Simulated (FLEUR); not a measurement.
## Energy of Cu₂O along an even scaling of the cell

System: Cu₂O (Pn-3m, 6 atoms in the cell).
Method: Kohn-Sham DFT of a periodic cell, SCAN, all-electron, no spin polarisation (FLEUR MaX-R8.1 (later development tree)).

The 5 runs differ only in the geometry, by an even scaling of the cell at fixed fractional positions. The structure derives from an entry of the Crystallography Open Database.

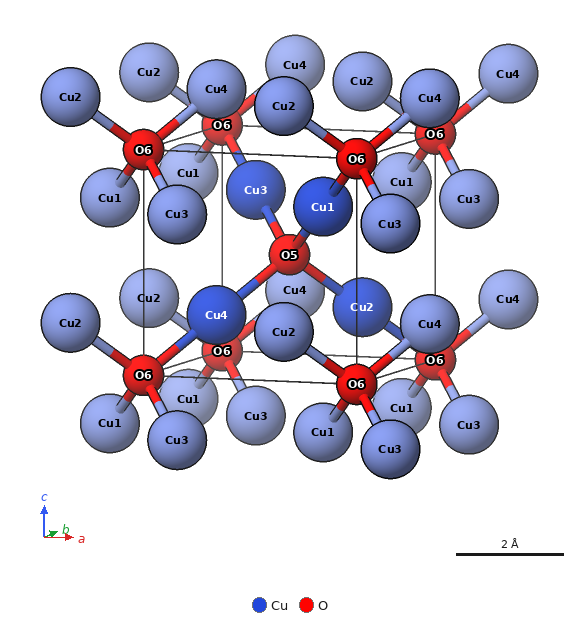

Figure 1. The structure of run 3 (ball-and-stick view of the cell of the calculation, seen slightly off an axis; neighbours outside the cell are drawn fainter; atoms are numbered from 1 in the order of the input).

## Input of run 3
```
<?xml version="1.0" encoding="UTF-8" standalone="no"?>
<fleurInput fleurInputVersion="0.39">
   <comment>
      Cu2O                                                                                                
   </comment>
   <calculationSetup>
      <cutoffs Kmax="5.54" Gmax="17.2" GmaxXC="17.2" numbands="0"/>
      <scfLoop itmax="60" minDistance="0.00001" maxIterBroyd="15" imix="Anderson" alpha="0.05" precondParam="0.0" spinf="2.0" sdNocoIR="T"/>
      <coreElectrons ctail="F" frcor="F" kcrel="0" coretail_lmax="0"/>
      <xcFunctional name="LibXC" relativisticCorrections="F">
         <LibXCName exchange="mgga_x_scan" correlation="mgga_c_scan"/>
         <AuxGGA exchange="117" correlation="130"/>
      </xcFunctional>
      <magnetism jspins="1"/>
      <soc l_soc="F" theta="0.0" phi="0.0" spav="F"/>
      <expertModes spex="0" secvar="F"/>
      <geometryOptimization l_f="F" forcealpha="1.0" forcemix="BFGS" epsdisp="0.00001" epsforce="0.00001"/>
      <ldaU l_linMix="F" mixParam="0.05" spinf="1.0"/>
   </calculationSetup>
   <cell>
      <bzIntegration valenceElectrons="88.0" mode="hist" fermiSmearingEnergy="0.00183747">
         <kPointListSelection listName="default-1"/>
         <!-- k-points included here -->
         <xi:include xmlns:xi="http://www.w3.org/2001/XInclude" href="kpts.xml"> </xi:include>
      </bzIntegration>
      <!-- symmetry operations included here -->
      <xi:include xmlns:xi="http://www.w3.org/2001/XInclude" href="sym.xml"> </xi:include>
      <bulkLattice scale="1.0000000000">
         <bravaisMatrix>
            <row-1>    8.0502332907959993     0.0000000000000000     0.0000000000000000</row-1>
            <row-2>    0.0000000000000000     8.0502332907959993     0.0000000000000000</row-2>
            <row-3>    0.0000000000000000     0.0000000000000000     8.0502332907959993</row-3>
         </bravaisMatrix>
      </bulkLattice>
   </cell>
   <atomSpecies>
      <species name="Copper (Cu)" element="Cu" atomicNumber="29">
         <mtSphere radius="1.77" gridPoints="605" logIncrement="0.02"/>
         <atomicCutoffs lmax="8" lnonsphr="6"/>
         <electronConfig flipSpins="F">
            <coreConfig>(1s1/2) (2s1/2) (2p1/2) (2p3/2)</coreConfig>
            <valenceConfig>(3s1/2) (3p1/2) (3p3/2) (4s1/2) (3d3/2) (3d5/2)</valenceConfig>
            <stateOccupation state="(4s1/2)" spinUp="0.500000" spinDown="0.500000"/>
         </electronConfig>
         <energyParameters s="4" p="4" d="3" f="4"/>
         <lo type="SCLO" l="0" n="3" eDeriv="0"/>
         <lo type="SCLO" l="1" n="3" eDeriv="0"/>
         <lo type="SCLO" l="1" n="3" eDeriv="1"/>
         <lo type="SCLO" l="2" n="3" eDeriv="2"/>
         <lo type="SCLO" l="3" n="4" eDeriv="2"/>
      </species>
      <species name="Oxygen (O)" element="O" atomicNumber="8">
         <mtSphere radius="1.36" gridPoints="463" logIncrement="0.023"/>
         <atomicCutoffs lmax="8" lnonsphr="6"/>
         <electronConfig flipSpins="F">
            <coreConfig>(1s1/2)</coreConfig>
            <valenceConfig>(2s1/2) (2p1/2) (2p3/2)</valenceConfig>
            <stateOccupation state="(2p1/2)" spinUp="0.666667" spinDown="0.666667"/>
            <stateOccupation state="(2p3/2)" spinUp="1.333333" spinDown="1.333333"/>
         </electronConfig>
         <energyParameters s="2" p="2" d="3" f="4"/>
         <lo type="SCLO" l="0" n="2" eDeriv="2"/>
         <lo type="SCLO" l="1" n="2" eDeriv="2"/>
         <lo type="SCLO" l="2" n="3" eDeriv="2"/>
      </species>
   </atomSpecies>
   <atomGroups>
      <atomGroup species="Copper (Cu)">
         <relPos label="                   1">1.000/2.000 .0000000000 1.000/2.000</relPos>
         <relPos label="                   2">1.000/2.000 1.000/2.000 .0000000000</relPos>
         <relPos label="                   3">.0000000000 1.000/2.000 1.000/2.000</relPos>
         <relPos label="                   4">.0000000000 .0000000000 .0000000000</relPos>
         <force calculate="T" relaxXYZ="TTT"/>
      </atomGroup>
      <atomGroup species="Oxygen (O)">
         <relPos label="                   5">1.000/4.000 1.000/4.000 1.000/4.000</relPos>
         <relPos label="                   6">-1.000/4.000 -1.000/4.000 -1.000/4.000</relPos>
         <force calculate="T" relaxXYZ="TTT"/>
      </atomGroup>
   </atomGroups>
   <output dos="F" band="F" slice="F">
      <checks vchk="F" cdinf="F"/>
      <bandDOS minEnergy="-.5*Htr" maxEnergy="0.5*Htr" sigma="0.015" storeEVData="T"/>
      <vacuumDOS vacdos="F" integ="F" star="F" nstars="0" locx1="0.0" locy1="0.0" locx2="0.0" locy2="0.0" nstm="0" tworkf="0.0"/>
      <unfoldingBand unfoldBand="F" supercellX="1" supercellY="1" supercellZ="1"/>
      <plotting iplot="0" polar="F">
         <plot TwoD="T" vec1="  1.0  0.0  0.0" vec2="  0.0  1.0  0.0" vec3="  0.0  0.0  1.0" zero="  0.0  0.0  0.0" file="plot"/>
      </plotting>
      <chargeDensitySlicing numkpt="0" minEigenval="0.0" maxEigenval="0.0" nnne="0" pallst="F"/>
      <specialOutput eonly="F"/>
      <moessbauerParams electricFieldGradient="T" isomerShift="T" coreHyperfine="T" valenceHyperfine="T"/>
      <magneticCircularDichroism mcd="F" energyLo="-10.0" energyUp="0.0"/>
   </output>
  <!-- We include the file relax.xml here to enable relaxations (see documentation) -->
  <xi:include xmlns:xi="http://www.w3.org/2001/XInclude" href="relax.xml"> <xi:fallback/> </xi:include>
</fleurInput>
```

Command:
```bash
inpgen -f crystal.txt -profile fastHighL; fleur_MPI
```

Run 4 has the same physical settings and fractional positions; its lattice vectors (Å) are:
```
   4.316059    0.000000    0.000000
   0.000000    4.316059    0.000000
   0.000000    0.000000    4.316059
```

## Results, with one run withheld

```csv
run,volume per atom (Å³),"free energy per atom, from the lowest run given (meV)",gap on the mesh (eV)
1,12.112,8.94,0.94
2,12.369,1.36,0.89
3,12.885,0.00,0.79
4,13.400,?,?
5,13.658,26.27,0.67
```

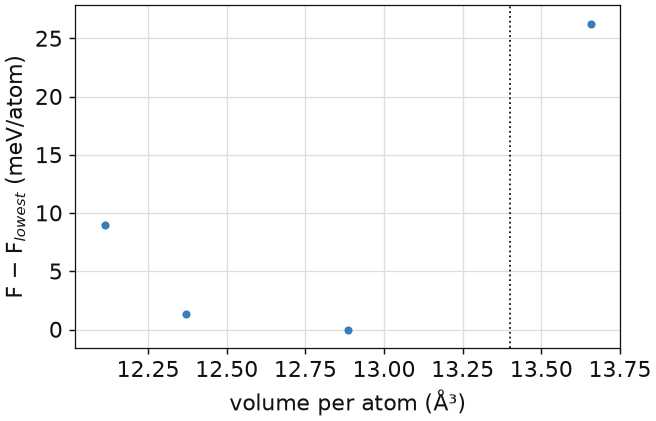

Figure 2. Free energy per atom of the runs given; the dotted line marks run 4.

Fit the runs given and predict run 4.

A quadratic polynomial in V^(−2/3) (the Birch–Murnaghan form), fitted to the 4 runs given, misses them by under 0.01 meV per atom. With x = V^(−2/3) − 0.18339 Å⁻², it reads F = −1.3663 − 454.9 x + 3.397e+05 x² (meV per atom). At run 4 it gives 14.21 meV per atom, and the run itself gives 14.28. The fit has its minimum at 12.664 Å³ per atom, where V d²F/dV² gives 129 GPa: the bulk modulus at this level, since symmetry fixes the shape and the positions. The gap on the mesh goes, without turning, from 0.94 eV in run 1 to 0.67 eV in run 5; run 4 has 0.71 eV. These are gaps of this functional on this mesh, which can miss the band edges; they aren't the measured gap.

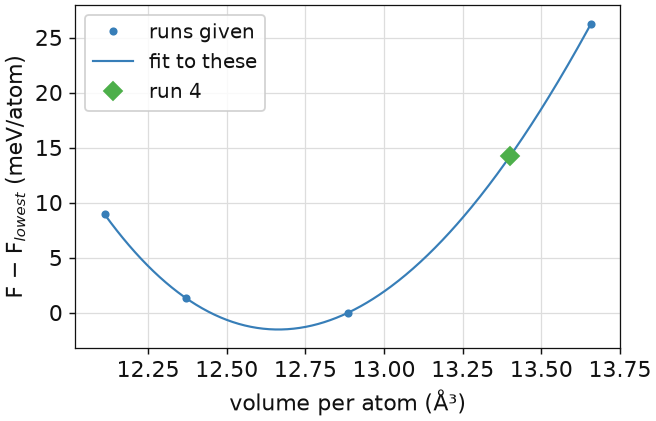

Figure 3. The fit and the withheld run.

## End of the output (run 4)
```
[...]
The functional 'Perdew, Burke & Ernzerhof' is a correlation functional, it belongs to the 'GGA' family and is defined in the reference(s):
[1] J. P. Perdew, K. Burke, and M. Ernzerhof.,  Phys. Rev. Lett. 77, 3865 (1996)
[2] J. P. Perdew, K. Burke, and M. Ernzerhof.,  Phys. Rev. Lett. 78, 1396 (1997)
 Using same functional for VXC and EXC

 Iteration:    17   Distance:       0.00016908 me/bohr^3
The functional 'Hammer, Hansen, and Norskov' is an exchange functional, it belongs to the 'GGA' family and is defined in the reference(s):
[1] B. Hammer, L. B. Hansen, and J. K. Nørskov.,  Phys. Rev. B 59, 7413 (1999)
The functional 'Perdew, Burke & Ernzerhof' is a correlation functional, it belongs to the 'GGA' family and is defined in the reference(s):
[1] J. P. Perdew, K. Burke, and M. Ernzerhof.,  Phys. Rev. Lett. 77, 3865 (1996)
[2] J. P. Perdew, K. Burke, and M. Ernzerhof.,  Phys. Rev. Lett. 78, 1396 (1997)
 Using same functional for VXC and EXC

 Iteration:    18   Distance:       0.00007322 me/bohr^3
The functional 'Hammer, Hansen, and Norskov' is an exchange functional, it belongs to the 'GGA' family and is defined in the reference(s):
[1] B. Hammer, L. B. Hansen, and J. K. Nørskov.,  Phys. Rev. B 59, 7413 (1999)
The functional 'Perdew, Burke & Ernzerhof' is a correlation functional, it belongs to the 'GGA' family and is defined in the reference(s):
[1] J. P. Perdew, K. Burke, and M. Ernzerhof.,  Phys. Rev. Lett. 77, 3865 (1996)
[2] J. P. Perdew, K. Burke, and M. Ernzerhof.,  Phys. Rev. Lett. 78, 1396 (1997)
 Using same functional for VXC and EXC

 Iteration:    19   Distance:       0.00004975 me/bohr^3
The functional 'Hammer, Hansen, and Norskov' is an exchange functional, it belongs to the 'GGA' family and is defined in the reference(s):
[1] B. Hammer, L. B. Hansen, and J. K. Nørskov.,  Phys. Rev. B 59, 7413 (1999)
The functional 'Perdew, Burke & Ernzerhof' is a correlation functional, it belongs to the 'GGA' family and is defined in the reference(s):
[1] J. P. Perdew, K. Burke, and M. Ernzerhof.,  Phys. Rev. Lett. 77, 3865 (1996)
[2] J. P. Perdew, K. Burke, and M. Ernzerhof.,  Phys. Rev. Lett. 78, 1396 (1997)
 Using same functional for VXC and EXC

 Iteration:    20   Distance:       0.00000970 me/bohr^3

 ********************************************************************
 Run finished successfully
 Stop message:
   all done
 ********************************************************************
```

Cost: 5 timed runs behind this (SCAN equation of state; inputs of 6 atoms) needed 8.7 to 13 min of wall time each (median 9.7 min), on one thread of Arm Neoverse V2. The hosts were shared, so the times are rough.
